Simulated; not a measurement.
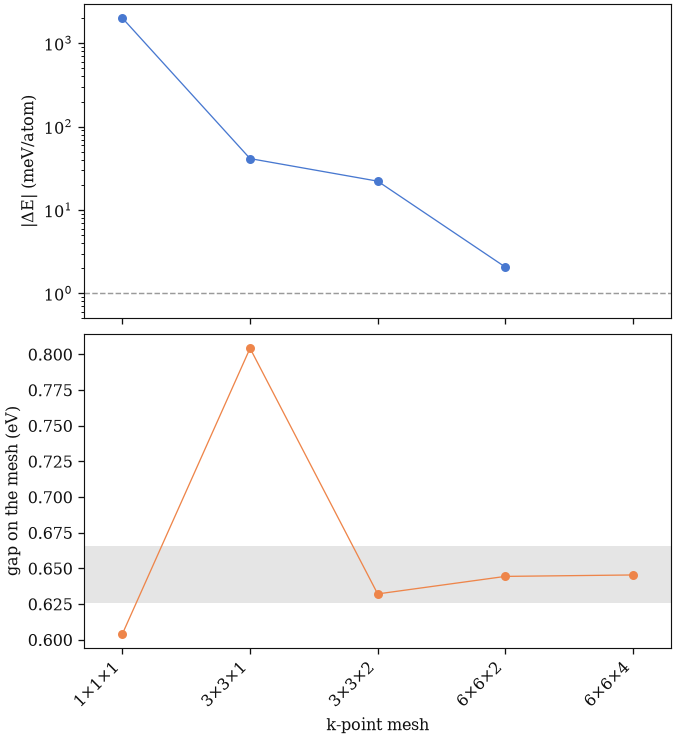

Convergence test: the k-point mesh is varied and all else is held.
- system: HgTe (P3_121, 6 atoms in the cell)
- method: unnamed code, DFT PBE, scalar-relativistic, plane waves, PAW; cutoff 420 eV, Gaussian smearing of 0.02 eV
ΔE is the free energy less its value at the densest setting, 6×6×4.
Dashed lines or grey bands mark the tolerance: 1 meV/atom and 0.02 eV.
The atoms sit off their equilibrium sites.

### What is enough for the free energy to 1 meV/atom?

The free energy at the last setting but one, 6×6×2, is still more than 1 meV/atom from the densest setting's value, so the scan doesn't show it converged. It is off by 2000 meV/atom at 1×1×1, 22 meV/atom at 3×3×2 and 2.1 meV/atom at 6×6×2 (always above it). The system has a gap at this level.

### And the gap on the mesh, to 0.02 eV?

The gap on the mesh is within 0.02 eV of the densest setting's value from 3×3×2 on. It is 0.60 eV at 1×1×1, 0.80 eV at 3×3×1 and 0.65 eV at 6×6×4.

Time and hardware: 5 timed runs behind this (PBE single point; inputs of 6 atoms) needed 2 to 38 s of wall time each (median 5.1 s), on one thread of AMD EPYC 7R43 (Zen 3) or Intel Xeon at 2.7 GHz. The hosts were shared, and the program was a development build.
